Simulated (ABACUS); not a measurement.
**Run report: Mo, geometry relaxation (part 2 of 2)**

Continued. System: Mo (Im-3m, 1 atom in the cell). Method: Kohn-Sham DFT of a periodic cell, rSCAN, SG15 ONCV 1.2 PBE, no spin polarisation (ABACUS 3.10.1); cutoff 1278.93 eV, 8×8×8 k-mesh, fermi-dirac of 0.05 eV. The structure derives from a Materials Project entry.

Geometry of the input (Å; fractional positions):
```
-1.5838  1.5838  1.5838
1.5838  -1.5838  1.5838
1.5838  1.5838  -1.5838
Mo 0.0000  0.0000  0.0000
```

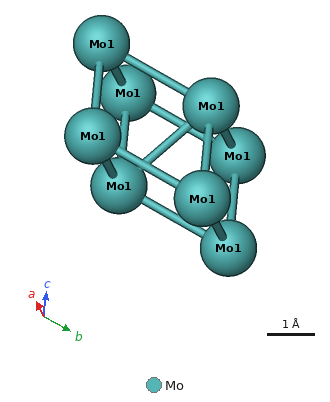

The geometry at step 2 of the log (ball-and-stick view of the cell of the calculation, seen at an oblique angle; atoms are numbered from 1 in the order of the input).

## Output, continued
```
----------------------------------------------------------
 E_KohnSham     -137.2113231767      -1866.8558253227
 E_KS(sigma->0) -137.2111479564      -1866.8534413288
 E_Harris       -137.2114977818      -1866.8582009470
 E_band         -5.3813382231        -73.2168626991
 E_one_elec     -20.7725027224       -282.6243987455
 E_Hartree      18.3992420702        250.3345310364
 E_xc           -15.6766609716       -213.2919148273
 E_Ewald        -119.1610511124      -1621.2692747985
 E_entropy(-TS) -0.0003504405        -0.0047679878
 E_descf        0.0000000000         0.0000000000
 E_exx          0.0000000000         0.0000000000
 E_Fermi        1.5199591893         20.6801057013
----------------------------------------------------------

 charge density convergence is achieved
 final etot is -1866.8558253 eV
 EFERMI = 20.680105701 eV

 STATE ENERGY(eV) AND OCCUPATIONS    NSPIN == 1
[... levels at 8 further k points ...]

------------------------------------------------------------------------------------------
 TOTAL-FORCE (eV/Angstrom)
------------------------------------------------------------------------------------------
                       Mo1         0.0000000000         0.0000000000         0.0000000000
------------------------------------------------------------------------------------------

----------------------------------------------------------------
 TOTAL-STRESS (KBAR)
----------------------------------------------------------------
       -42.7222107248        -0.0000000000        -0.0000000000
        -0.0000000000       -42.7222107248         0.0000000000
         0.0000000000        -0.0000000000       -42.7222107248
----------------------------------------------------------------
 TOTAL-PRESSURE: -42.722211 KBAR

 Largest gradient in force is 0.000000 eV/A.
 Threshold is 0.020000 eV/A.

 Largest gradient in stress is 42.722211 kbar.
 Threshold is 0.500000 kbar.

 Relaxation is not converged yet!
DIRECT COORDINATES
    atom                   x                   y                   z     mag                  vx                  vy                  vz
taud_Mo1            0.0000000000        0.0000000000        0.0000000000  0.0000        0.0000000000        0.0000000000        0.0000000000

                          Volume (Bohr^3) = 100.568830
                             Volume (A^3) = 14.902745

 Lattice vectors: (Cartesian coordinate: in unit of a_0)
            -1.550252           +1.550252           +1.550252
            +1.550252           -1.550252           +1.550252
            +1.550252           +1.550252           -1.550252
 Reciprocal vectors: (Cartesian coordinate: in unit of 2 pi/a_0)
            +0.000000           +0.322528           +0.322528
            +0.322528           +0.000000           +0.322528
            +0.322528           +0.322528           +0.000000

 -------------------------------------------
 STEP OF RELAXATION : 2
 -------------------------------------------

[... set-up of the moved cell ...]

 PW ALGORITHM --------------- ION=   2  ELEC=   1--------------------------------
 Notice: Threshold on eigenvalues was too large.
 hsover_error=0.140000 > DRHO=0.000328
 Origin diag ethr = 0.010000
 New diag ethr = 0.000002

 Density error is 0.000174148698
                          Error Threshold = 0.000002343725
----------------------------------------------------------
     Energy           Rydberg                 eV
----------------------------------------------------------
 E_KohnSham     -137.2085157962      -1866.8176289514
 E_Harris       -137.0026322223      -1864.0164392222
 E_Fermi        1.6384688614         22.2925125109
----------------------------------------------------------

[... 3 further cycles ...]
 PW ALGORITHM --------------- ION=   2  ELEC=   5--------------------------------

 Density error is 0.000000005169
                          Error Threshold = 0.000000001775
----------------------------------------------------------
     Energy           Rydberg                 eV
----------------------------------------------------------
 E_KohnSham     -137.2093055482      -1866.8283740781
 E_KS(sigma->0) -137.2090746349      -1866.8252323418
 E_Harris       -137.2097175568      -1866.8339797437
 E_band         -3.7770840090        -51.3898643475
 E_one_elec     -17.1620660116       -233.5018872097
 E_Hartree      17.4585909213        237.5363155801
 E_xc           -15.7649318286       -214.4929014506
 E_Ewald        -121.7404368027      -1656.3636175253
 E_entropy(-TS) -0.0004618265        -0.0062834726
 E_descf        0.0000000000         0.0000000000
 E_exx          0.0000000000         0.0000000000
 E_Fermi        1.6404978420         22.3201182073
----------------------------------------------------------

 charge density convergence is achieved
 final etot is -1866.82837407807 eV
 EFERMI = 22.32011820732 eV

 STATE ENERGY(eV) AND OCCUPATIONS    NSPIN == 1
[... levels at 8 further k points ...]

------------------------------------------------------------------------------------------
 TOTAL-FORCE (eV/Angstrom)
------------------------------------------------------------------------------------------
                       Mo1         0.0000000000         0.0000000000         0.0000000000
------------------------------------------------------------------------------------------

----------------------------------------------------------------
 TOTAL-STRESS (KBAR)
----------------------------------------------------------------
       140.6113145832        -0.0000000000        -0.0000000000
        -0.0000000000       140.6113145832         0.0000000000
         0.0000000000         0.0000000000       140.6113145832
----------------------------------------------------------------
 TOTAL-PRESSURE: 140.611315 KBAR

 Largest gradient in force is 0.000000 eV/A.
 Threshold is 0.020000 eV/A.

 Largest gradient in stress is 140.611315 kbar.
 Threshold is 0.500000 kbar.

 Relaxation is not converged yet!
DIRECT COORDINATES
    atom                   x                   y                   z     mag                  vx                  vy                  vz
taud_Mo1            0.0000000000        0.0000000000        0.0000000000  0.0000        0.0000000000        0.0000000000        0.0000000000

                          Volume (Bohr^3) = 105.537711
                             Volume (A^3) = 15.639057

 Lattice vectors: (Cartesian coordinate: in unit of a_0)
            -1.575374           +1.575374           +1.575374
            +1.575374           -1.575374           +1.575374
            +1.575374           +1.575374           -1.575374
 Reciprocal vectors: (Cartesian coordinate: in unit of 2 pi/a_0)
            +0.000000           +0.317385           +0.317385
            +0.317385           +0.000000           +0.317385
            +0.317385           +0.317385           +0.000000

 -------------------------------------------
 STEP OF RELAXATION : 3
 -------------------------------------------

[... set-up of the moved cell ...]

 PW ALGORITHM --------------- ION=   3  ELEC=   1--------------------------------
 Notice: Threshold on eigenvalues was too large.
 hsover_error=0.140000 > DRHO=0.000683
 Origin diag ethr = 0.010000
 New diag ethr = 0.000005

 Density error is 0.000451546404
                          Error Threshold = 0.000004880908
----------------------------------------------------------
     Energy           Rydberg                 eV
----------------------------------------------------------
 E_KohnSham     -137.2110261288      -1866.8517837780
 E_Harris       -137.4225560613      -1869.7297961581
 E_Fermi        1.5545871725         21.1512435839
----------------------------------------------------------

[... 3 further cycles ...]
 PW ALGORITHM --------------- ION=   3  ELEC=   5--------------------------------

 Density error is 0.000000000616
                          Error Threshold = 0.000000000709
----------------------------------------------------------
     Energy           Rydberg                 eV
----------------------------------------------------------
 E_KohnSham     -137.2115782569      -1866.8592958665
 E_KS(sigma->0) -137.2113793303      -1866.8565893316
 E_Harris       -137.2118868563      -1866.8634945770
 E_band         -4.9893785832        -67.8839782105
 E_one_elec     -19.8765009519       -270.4336692478
 E_Hartree      18.1623812793        247.1118746471
 E_xc           -15.6979950688       -213.5821801112
 E_Ewald        -119.7990656624      -1629.9499080847
 E_entropy(-TS) -0.0003978532        -0.0054130699
 E_descf        0.0000000000         0.0000000000
 E_exx          0.0000000000         0.0000000000
 E_Fermi        1.5495213448         21.0823194615
----------------------------------------------------------

 charge density convergence is achieved
 final etot is -1866.85929586648 eV
 EFERMI = 21.08231946152 eV

 STATE ENERGY(eV) AND OCCUPATIONS    NSPIN == 1
[... levels at 8 further k points ...]

------------------------------------------------------------------------------------------
 TOTAL-FORCE (eV/Angstrom)
------------------------------------------------------------------------------------------
                       Mo1         0.0000000000         0.0000000000         0.0000000000
------------------------------------------------------------------------------------------

----------------------------------------------------------------
 TOTAL-STRESS (KBAR)
----------------------------------------------------------------
        -0.9058612840         0.0000000000         0.0000000000
         0.0000000000        -0.9058612840        -0.0000000000
        -0.0000000000         0.0000000000        -0.9058612840
----------------------------------------------------------------
 TOTAL-PRESSURE: -0.905861 KBAR

 Largest gradient in force is 0.000000 eV/A.
 Threshold is 0.020000 eV/A.

 Largest gradient in stress is 0.905861 kbar.
 Threshold is 0.500000 kbar.

 Relaxation is not converged yet!
DIRECT COORDINATES
    atom                   x                   y                   z     mag                  vx                  vy                  vz
taud_Mo1            0.0000000000        0.0000000000        0.0000000000  0.0000        0.0000000000        0.0000000000        0.0000000000

                          Volume (Bohr^3) = 105.503810
                             Volume (A^3) = 15.634033

 Lattice vectors: (Cartesian coordinate: in unit of a_0)
            -1.575205           +1.575205           +1.575205
            +1.575205           -1.575205           +1.575205
            +1.575205           +1.575205           -1.575205
 Reciprocal vectors: (Cartesian coordinate: in unit of 2 pi/a_0)
            +0.000000           +0.317419           +0.317419
            +0.317419           +0.000000           +0.317419
            +0.317419           +0.317419           +0.000000

 -------------------------------------------
 STEP OF RELAXATION : 4
 -------------------------------------------

[... set-up of the moved cell ...]

 PW ALGORITHM --------------- ION=   4  ELEC=   1--------------------------------
 Notice: Threshold on eigenvalues was too large.
 hsover_error=0.140000 > DRHO=0.000102
 Origin diag ethr = 0.010000
 New diag ethr = 0.000001

 Density error is 0.000103292205
                          Error Threshold = 0.000000730603
----------------------------------------------------------
     Energy           Rydberg                 eV
----------------------------------------------------------
 E_KohnSham     -137.2115551477      -1866.8589814503
 E_Harris       -137.1473742952      -1865.9857561540
 E_Fermi        1.5486802420         21.0708756712
----------------------------------------------------------

[... 2 further cycles ...]
 PW ALGORITHM --------------- ION=   4  ELEC=   4--------------------------------

 Density error is 0.000000001844
                          Error Threshold = 0.000000002114
----------------------------------------------------------
     Energy           Rydberg                 eV
----------------------------------------------------------
 E_KohnSham     -137.2115783554      -1866.8592972070
 E_KS(sigma->0) -137.2113789891      -1866.8565846891
 E_Harris       -137.2114600916      -1866.8576881448
 E_band         -4.9816312262        -67.7785700106
 E_one_elec     -19.8585862915       -270.1899277888
 E_Hartree      18.1577474685        247.0488284168
 E_xc           -15.6984449458       -213.5883010017
 E_Ewald        -119.8118958540      -1630.1244717976
 E_entropy(-TS) -0.0003987326        -0.0054250358
 E_descf        0.0000000000         0.0000000000
 E_exx          0.0000000000         0.0000000000
 E_Fermi        1.5501131141         21.0903708965
----------------------------------------------------------

 charge density convergence is achieved
 final etot is -1866.85929720702 eV
 EFERMI = 21.09037089648 eV

 STATE ENERGY(eV) AND OCCUPATIONS    NSPIN == 1
 1/8 kpoint (Cartesian) = 0.00000 0.00000 0.00000 (1601 pws)
       1     -42.481060       0.003906
       2     -14.737260       0.003906
       3     -14.737260       0.003906
       4     -14.737260       0.003906
       5      13.459996       0.003906
       6      19.788368       0.003906
       7      19.788368       0.003906
       8      19.788368       0.003906
       9      23.128583       0.000000
      10      23.128583       0.000000
      11      36.904069       0.000000

 2/8 kpoint (Cartesian) = 0.03968 -0.03968 0.00000 (1633 pws)
       1     -42.441173       0.046875
       2     -14.965885       0.046875
       3     -14.807745       0.046875
       4     -14.738839       0.046875
       5      14.151337       0.046875
       6      19.403200       0.046875
       7      19.689963       0.046875
       8      20.459625       0.046875
       9      22.661788       0.000000
      10      23.143731       0.000000
      11      37.321967       0.000000

 3/8 kpoint (Cartesian) = 0.07935 -0.07935 0.00000 (1633 pws)
       1     -42.343774       0.046875
       2     -15.496980       0.046875
       3     -14.974508       0.046875
       4     -14.742796       0.046875
       5      15.556574       0.046875
       6      18.588507       0.046875
       7      19.543463       0.046875
       8      22.318337       0.000000
       9      22.523911       0.000000
      10      23.284949       0.000000
      11      36.822485       0.000000

 4/8 kpoint (Cartesian) = 0.11903 -0.11903 0.00000 (1639 pws)
       1     -42.244764       0.046875
       2     -16.002432       0.046875
       3     -15.136702       0.046875
       4     -14.746958       0.046875
       5      15.806894       0.046875
       6      17.891169       0.046875
       7      21.090277       0.023460
       8      23.008136       0.000000
       9      23.599851       0.000000
      10      24.767073       0.000000
      11      34.802882       0.000000

 5/8 kpoint (Cartesian) = 0.15871 0.15871 0.31742 (1638 pws)
       1     -42.203265       0.023438
       2     -16.205232       0.023438
       3     -15.202615       0.023438
       4     -14.748742       0.023438
       5      15.597302       0.023438
       6      17.628098       0.023438
       7      22.709991       0.000000
       8      23.094956       0.000000
       9      23.798083       0.000000
      10      26.147243       0.000000
      11      33.302810       0.000000

 6/8 kpoint (Cartesian) = 0.07935 -0.03968 -0.03968 (1644 pws)
       1     -42.372479       0.093750
       2     -15.329125       0.093750
       3     -14.892313       0.093750
       4     -14.792270       0.093750
       5      15.302202       0.093750
       6      19.014928       0.093750
       7      19.101131       0.093750
       8      21.912499       0.000000
       9      22.200560       0.000000
      10      23.420734       0.000000
      11      38.011644       0.000000

[... levels at 2 further k points ...]

------------------------------------------------------------------------------------------
 TOTAL-FORCE (eV/Angstrom)
------------------------------------------------------------------------------------------
                       Mo1         0.0000000000         0.0000000000         0.0000000000
------------------------------------------------------------------------------------------

----------------------------------------------------------------
 TOTAL-STRESS (KBAR)
----------------------------------------------------------------
         0.0790871179        -0.0000000000         0.0000000000
         0.0000000000         0.0790871179        -0.0000000000
        -0.0000000000         0.0000000000         0.0790871179
----------------------------------------------------------------
 TOTAL-PRESSURE: 0.079087 KBAR

 Largest gradient in force is 0.000000 eV/A.
 Threshold is 0.020000 eV/A.

 Largest gradient in stress is 0.079087 kbar.
 Threshold is 0.500000 kbar.

 Relaxation is converged!

 --------------------------------------------
 !FINAL_ETOT_IS -1866.8592972070237010 eV
 --------------------------------------------
```

## Trajectory as extended XYZ (Å, eV, eV/Å), 4 frames, from step=0 to step=3
```
1
Lattice="-1.5838 1.5838 1.5838 1.5838 -1.5838 1.5838 1.5838 1.5838 -1.5838" Properties=species:S:1:pos:R:3:forces:R:3 step=0 energy=-1866.85583 pressure_GPa=-4.27
Mo    0.0000    0.0000    0.0000    0.0000   0.0000   0.0000
1
Lattice="-1.5503 1.5503 1.5503 1.5503 -1.5503 1.5503 1.5503 1.5503 -1.5503" Properties=species:S:1:pos:R:3:forces:R:3 step=1 energy=-1866.82837 pressure_GPa=14.06
Mo    0.0000    0.0000    0.0000    0.0000   0.0000   0.0000
1
Lattice="-1.5754 1.5754 1.5754 1.5754 -1.5754 1.5754 1.5754 1.5754 -1.5754" Properties=species:S:1:pos:R:3:forces:R:3 step=2 energy=-1866.85930 pressure_GPa=-0.09
Mo    0.0000    0.0000    0.0000    0.0000   0.0000   0.0000
1
Lattice="-1.5752 1.5752 1.5752 1.5752 -1.5752 1.5752 1.5752 1.5752 -1.5752" Properties=species:S:1:pos:R:3:forces:R:3 step=3 energy=-1866.85930 pressure_GPa=0.01
Mo    0.0000    0.0000    0.0000    0.0000   0.0000   0.0000
```

The command was `OMP_NUM_THREADS=1 mpirun -np 4 abacus > log`.
